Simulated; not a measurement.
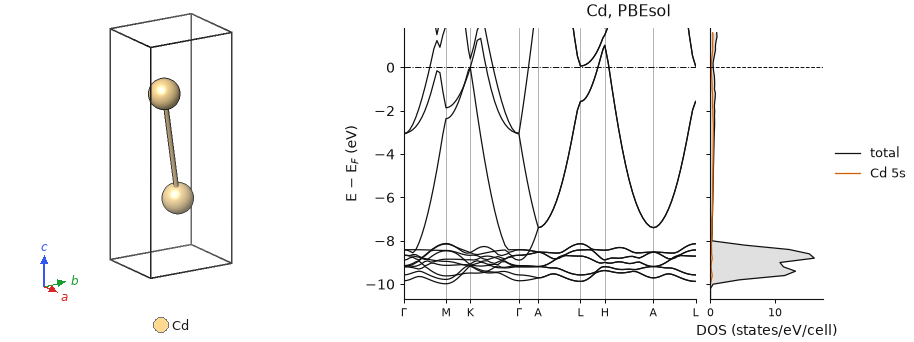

Band structure and density of states, beside the structure. Energies are counted from the Fermi level. The path runs straight from each named point to the next. The partial curves are projected on atomic shells; they sum to less than the total at higher energies, where shells without a projector contribute.

Calculation on Cd, space group P6_3/mmc, 2 atoms in the cell; a = 2.98 Å, b = 2.98 Å, c = 5.62 Å, α = 90.00°, β = 90.00°, γ = 120.00°.

Level of theory: DFT, PBEsol, all-electron LAPW, scalar-relativistic, no spin polarisation, 16×16×7 k mesh, Fermi-Dirac smearing of 0.05 eV.

> Metal, semiconductor or insulator?

A metal: 3 bands cross the Fermi level along this path.

> Where is the tallest peak in the window, and which states make it?

The tallest peak in the window is at −8.8 eV; by projected weight it is Cd 4d almost alone.

> What is the density of states at the Fermi level?

The density of states at the Fermi level is about 0.44 per eV and cell (mean within 0.25 eV), or 0.22 per atom.

Cost: the run behind this (2 atoms in its input) took 34 s (wall time) on one thread of Arm Neoverse V2, with a peak memory of 0.44 GiB. Command: `dft run input.yaml --threads 1 --pin off --max-ram 3072MiB --backend cpu --events-out ev --progress --plain --runs-dir out`. The host was shared with other jobs. The program was a development build.
